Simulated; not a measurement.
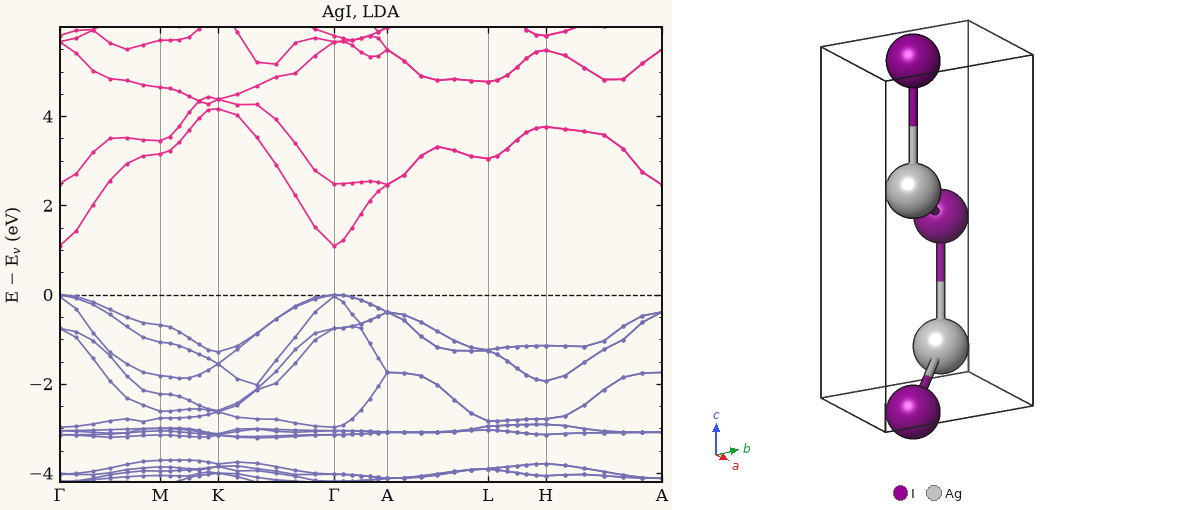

Band structure, beside the structure. Energies are counted from the top of the valence band. The path runs straight from each named point to the next. The path has few k points, so lines between them are rough.

System: wurtzite AgI, space group P6_3mc (No. 186), 4 atoms in the cell.

```cif
data_structure
_symmetry_space_group_name_H-M 'P6_3mc'
_symmetry_Int_Tables_number 186
_cell_length_a 4.5900
_cell_length_b 4.5900
_cell_length_c 7.5200
_cell_angle_alpha 90.000
_cell_angle_beta 90.000
_cell_angle_gamma 120.000
_cell_volume 137.21
loop_
_atom_site_label
_atom_site_type_symbol
_atom_site_symmetry_multiplicity
_atom_site_Wyckoff_symbol
_atom_site_fract_x
_atom_site_fract_y
_atom_site_fract_z
_atom_site_occupancy
I1 I 2 b 0.33333 0.66667 0.50000 1
Ag1 Ag 2 b 0.33333 0.66667 0.13000 1
```

Level of theory: LDA, all-electron LAPW, no spin polarisation, no spin-orbit coupling, 7×7×4 k mesh, Fermi-Dirac smearing of 0.05 eV.

### Read off the fundamental gap and say whether it is direct.

The material is gapped. The gap along this path is 1.09 eV and direct: both edges lie at Γ.

### What are the direct gaps at M, L and H?

The direct gaps are 3.83 eV at M, 4.29 eV at L and 4.90 eV at H.

### How many bands meet at the valence-band top?

Two bands meet at the valence-band top at Γ: it is doubly degenerate (spin aside). The next level lies only 0.04 eV lower.

### How much do the top valence band and the lowest conduction band disperse along the path?

The top valence band spans 1.3 eV and the lowest conduction band 3.1 eV.

Spin-orbit coupling is left out, which matters for I. LDA, GGA and most meta-GGA functionals understate gaps.

Run time: a run of the LDA band structure behind this (4 atoms in its input) took 46 s of wall time on 2 threads of Arm Neoverse V2, with a peak memory of 0.47 GiB. The command was `dft run input.yaml --threads 2 --pin off --max-ram 6144MiB --backend cpu --events-out ev --progress --plain --runs-dir out`. The host was shared with other jobs. The program was a development build.
